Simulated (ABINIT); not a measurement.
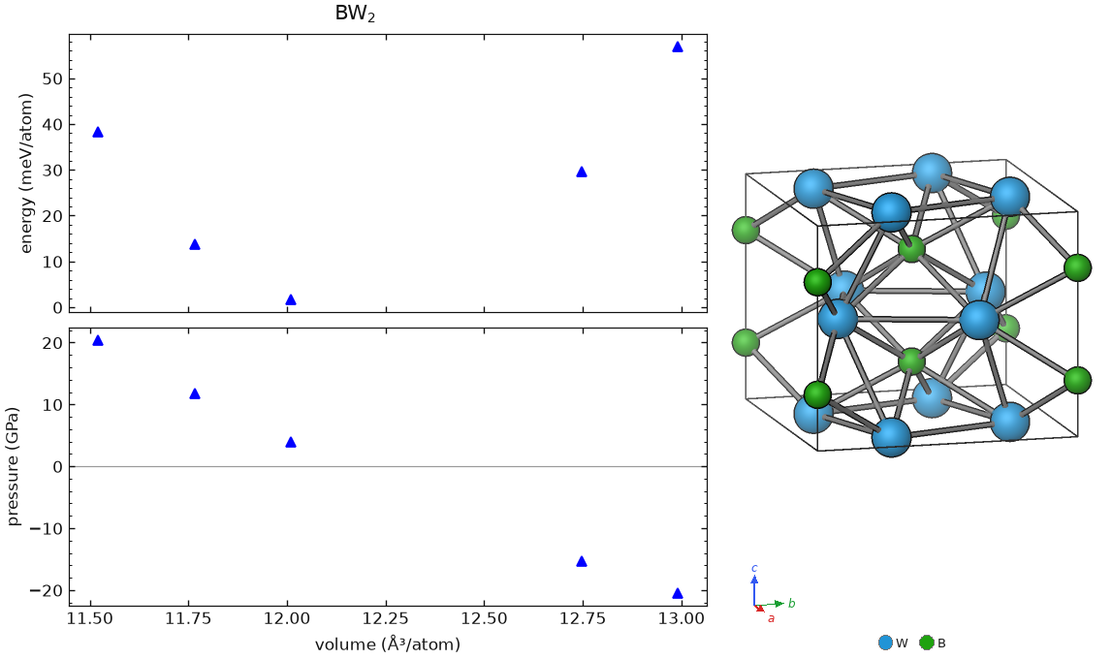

Plotted: energy and pressure against volume for BW₂, space group I4/mcm (No. 140). The conventional cell is drawn beside the plot.

Cell as given: a = 4.596 Å, b = 4.596 Å, c = 4.596 Å, α = 105.44°, β = 105.44°, γ = 117.87°; 6 atoms.

How it was computed, with ABINIT 10.8.3: plane-wave DFT, no spin polarisation; energies at scaled volumes of the given cell, shape and fractions fixed, counted from the fit's minimum, third-order Birch-Murnaghan fit. Level: PBEsol.

k mesh 7×7×7; occupations Fermi–Dirac; smearing width 0.05 eV; potentials PseudoDojo NC SR PBEsol v0.4.1 standard; wave cutoff 1034 eV.

The points at volume 12.26 Å³/atom and 12.50 Å³/atom are left out of the plot. What values does the calculation give there?

| volume (Å³/atom) | energy (meV/atom) | pressure (GPa) |
| --- | --- | --- |
| 12.26 | 1.04 | −3.14 |
| 12.50 | 10.68 | −9.51 |

Note: pressures at fixed basis lie under the slope of the energies; the atomic fractions, and in a volume scan the shape, are frozen while scaling, which makes layered, chain and framework solids too stiff.

Time and hardware: the PBEsol equation of state behind this (6 atoms in its input) took 14 min (wall time) on 4 MPI ranks of Arm Neoverse V1. Command: `mpirun --bind-to none -np 4 abinit run.abi > log 2>&1`. The host was shared, so the time is rough.
